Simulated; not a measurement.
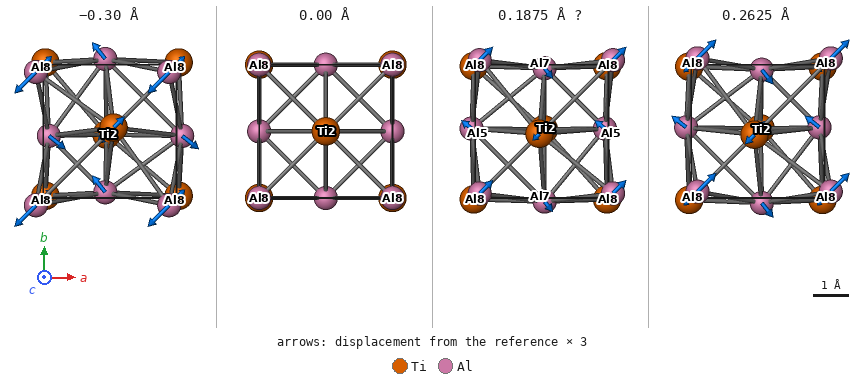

Energy scan for a crystal of Ti3Al5 (P4/mmm), in which a normal mode at the zone centre (one arbitrary combination within a set of 2 degenerate modes) is frozen in with the cell fixed, the amplitude being the largest displacement of an atom. Style: ball-and-stick. Shown: the cell of the calculation, along the c axis. Blue arrows: displacements from the reference.

Computed with an electronic-structure code, DFT r2SCAN, scalar-relativistic, plane waves, PAW. Settings: plane-wave cutoff 500 eV; k-point mesh 10 × 10 × 6; occupations gaussian; smearing width 0.15 eV; no spin polarisation. Energies (free energies at the smearing named) are counted from the relaxed crystal.

```tsv
largest displacement (Å)	energy change (eV/cell)
−0.3000	2.15
−0.1500	0.48
0.0000	0.00
0.0375	0.03
0.0750	0.12
0.1125	0.27
0.1875	?
0.2250	1.14
0.2625	1.59
```

Fill in the missing row.

Answer. A straight line between the two neighbours gives 0.85 eV/cell. A cubic through the four nearest rows (0.0750, 0.1125, 0.2250, 0.2625) gives, with Lagrange weights, (−0.2000)(0.12) + (0.5000)(0.27) + (1.0000)(1.14) + (−0.3000)(1.59) = 0.77 eV/cell. The calculation gives 0.77 eV/cell, so the cubic is right to the digits shown and the straight line 0.08 eV/cell too high, as the curve bends upwards here.

The whole profile:

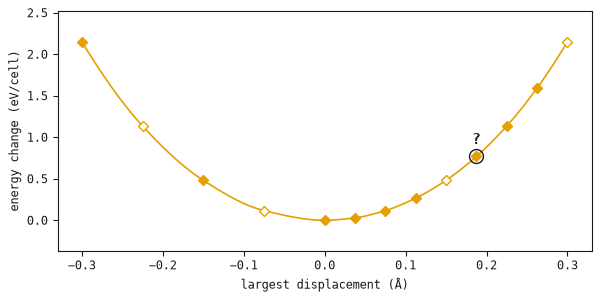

Wall-clock times, where recorded: r2SCAN single point (9 runs, 8 atoms), 23 to 30 s each; r2SCAN phonon run, 3.7 min. They ran on 2 threads of AMD EPYC 7R43 (Zen 3) or Intel Xeon 6975P-C (Granite Rapids). The times give a sense of scale, and aren't a controlled comparison. The hosts were shared, so the times are rough. The program was a development build.
